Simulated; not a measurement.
Take the following structure.

```yaml
crystal:
  lattice:
    - [3.20814, 0.00000, 0.00000]
    - [0.00000, 3.20814, 0.00000]
    - [0.00000, 0.00000, 4.42272]
  atoms:
    - { symbol: Al, position: [0.50000, 0.50000, 0.50000] }
    - { symbol: Ga, position: [0.00000, 0.00000, 0.00000] }
    - { symbol: N, position: [0.50000, 0.00000, 0.73880] }
    - { symbol: N, position: [0.00000, 0.50000, 0.26120] }
```

**Characterise the structure given above.**

Its composition is AlGaN2. Space group P-4m2 (No. 115), lattice primitive tetragonal. Atoms per cell: 4 (1 Al, 1 Ga, 2 N). About every Al there are four N in a tetrahedral arrangement at 1.92 Å. Each Ga has four N in a tetrahedral arrangement at 1.98 Å. Each N has two Al and two Ga in a tetrahedral arrangement (1.92 Å to Al, 1.98 Å to Ga). The bonds build a three-dimensional framework.

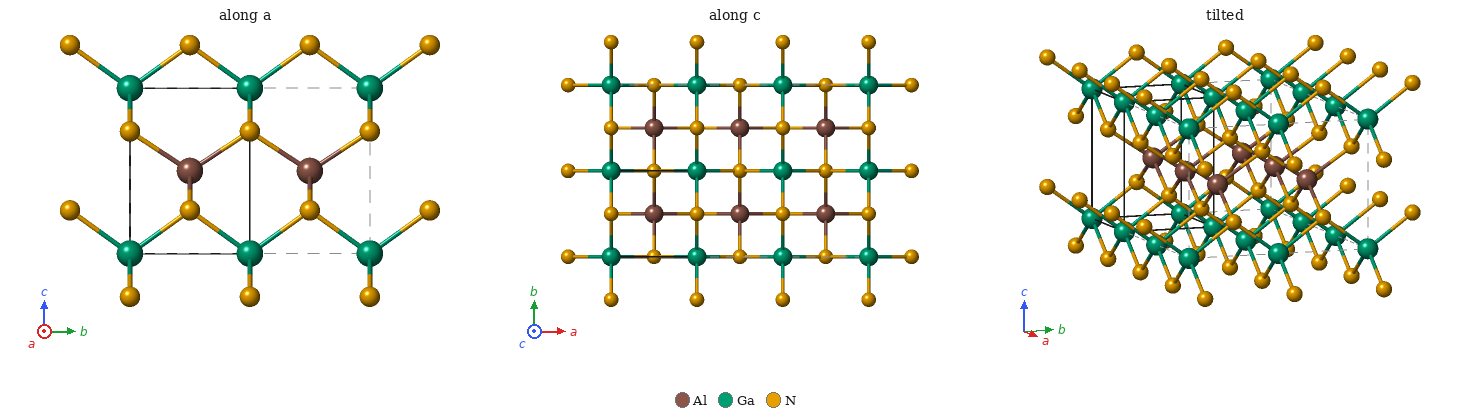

Structure drawing (ball-and-stick), viewed along the a axis, along the c axis and slightly off an axis. 3×2×1 cells are drawn; the solid outline is the conventional unit cell. Some neighbours outside the box are added.

Starting structure: a structure listed in the Materials Project. The cell was then strained or its atoms displaced on purpose. A calculation with the program used it as input.

At this level of theory the cell isn't at rest (stretched, at -8 GPa), so its distances can differ from those at equilibrium, the more so the softer the solid.

Run time: the r2SCAN single point behind this (4 atoms in its input) took 4.4 s of wall time on 4 threads of Arm Neoverse V1, with a peak memory of 0.47 GiB. The command was `dft run input.yaml --threads 4 --pin off --max-ram 4608MiB --backend cpu --events-out ev --progress --plain --runs-dir out`. The host was shared, and the program was a development build.
